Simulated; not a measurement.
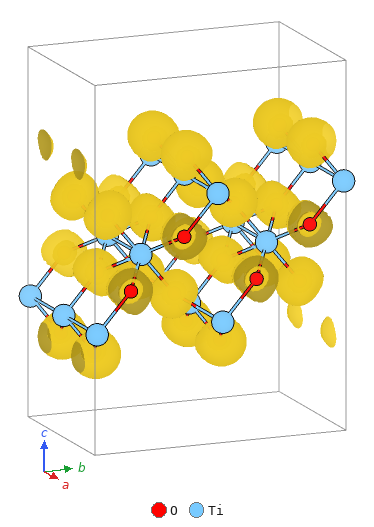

TiO$_{2}$ (slab). Isosurface of the electron localisation function at 0.75 (yellow), seen slightly off an axis. Only the valence region is drawn (cores and ρ < 0.01 e/Å³ removed). Sticks mark near contacts.

Computed without spin polarisation.

Theory: DFT PBEsol, scalar-relativistic, plane waves, PAW.

In a PAW calculation such maps are meaningful between the atoms, not at the nuclei.

> Describe the localisation domains.

At this value the surface marks out six regions wrapped around O (the valence shell of each), counted in one cell of 9 atoms. Counts are for one cell; the picture repeats the cell along the surface. Profiles from the grid: Ti–O (1.84 Å): the ELF peaks at about 0.80 in the valence shell of O, 0.6 Å from its nucleus, and is about 0.25 at the midpoint (no localised pair shows between them). Ti–Ti (2.94 Å): the ELF is about 0.10 at the midpoint (no shared electron pair shows on this line).

The PBEsol relaxation behind this (9 atoms in its input) took 3.3 min of wall time on one thread of Intel Xeon Platinum 8259CL (Skylake/Cascade Lake), with a peak memory of 0.61 GiB. The host was shared, so the time is rough. The program was a development build.
